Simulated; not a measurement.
System: Ti2Ga3.

```
CELL_PARAMETERS angstrom
0.00000 0.00000 -3.94023
-6.20954 6.20954 0.00000
6.20954 6.20954 0.00000
ATOMIC_POSITIONS crystal
Ti 0.50000 0.91156 0.21497
Ti 0.50000 0.41156 0.71497
Ti 0.50000 0.71497 0.58844
Ti 0.50000 0.21497 0.08844
Ti 0.50000 0.08844 0.78503
Ti 0.50000 0.58844 0.28503
Ti 0.50000 0.28503 0.41156
Ti 0.50000 0.78503 0.91156
Ga 0.00000 0.50000 0.50000
Ga 0.00000 0.00000 0.00000
Ga 0.50000 0.00000 0.50000
Ga 0.50000 0.50000 0.00000
Ga 0.00000 0.10640 0.28975
Ga 0.00000 0.60640 0.78975
Ga 0.00000 0.78975 0.39360
Ga 0.00000 0.28975 0.89360
Ga 0.00000 0.89360 0.71025
Ga 0.00000 0.39360 0.21025
Ga 0.00000 0.21025 0.60640
Ga 0.00000 0.71025 0.10640
```

Space group P4/m; computed without spin polarisation.

Level of theory: DFT PBEsol, scalar-relativistic, plane waves, PAW.

Q: Predict the valence pseudo-density and electron localisation function between the atoms.

A: Ti–Ga (2.62 Å): ρ is about 0.28 e/Å³ halfway; the ELF is about 0.35 at the midpoint.
Ti–Ti (2.89 Å): ρ at the midpoint is about 0.21 e/Å³; the ELF is about 0.30 at the midpoint.

Q: Does the calculation make it a metal, or give it a gap?

A: It has no gap at the Fermi level in this calculation.

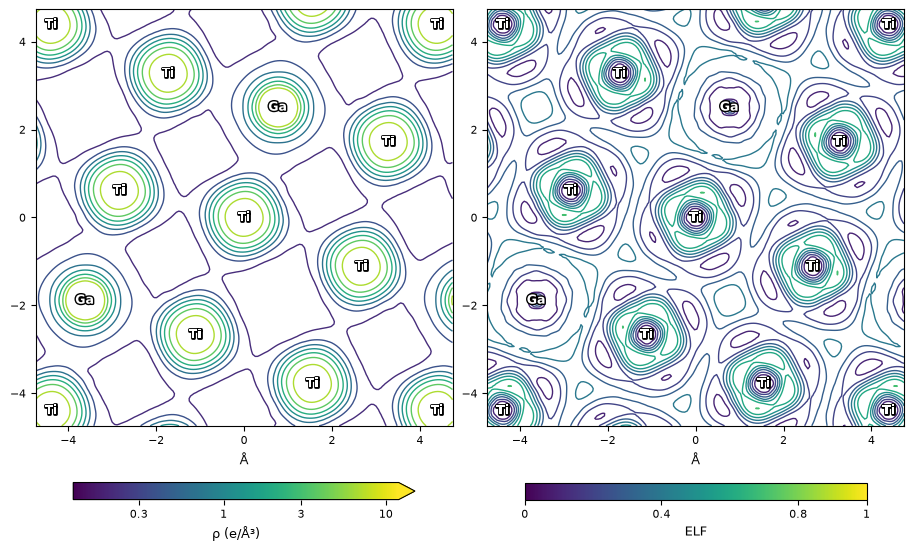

Computed valence pseudo-density and electron localisation function on the (100) plane of the calculation cell, in this order. 

In a PAW calculation such maps are meaningful between the atoms, not at the nuclei.

The PBEsol single point behind this (20 atoms in its input) took 91 s (wall time) on 2 threads of AMD EPYC 7B13 (Zen 3), with a peak memory of 1.8 GiB. Command: `dft run input.yaml --threads 2 --pin off --max-ram 5120MiB --backend cpu --events-out ev --progress --plain --runs-dir out`. The host was shared, so the time is rough. The program was a development build.
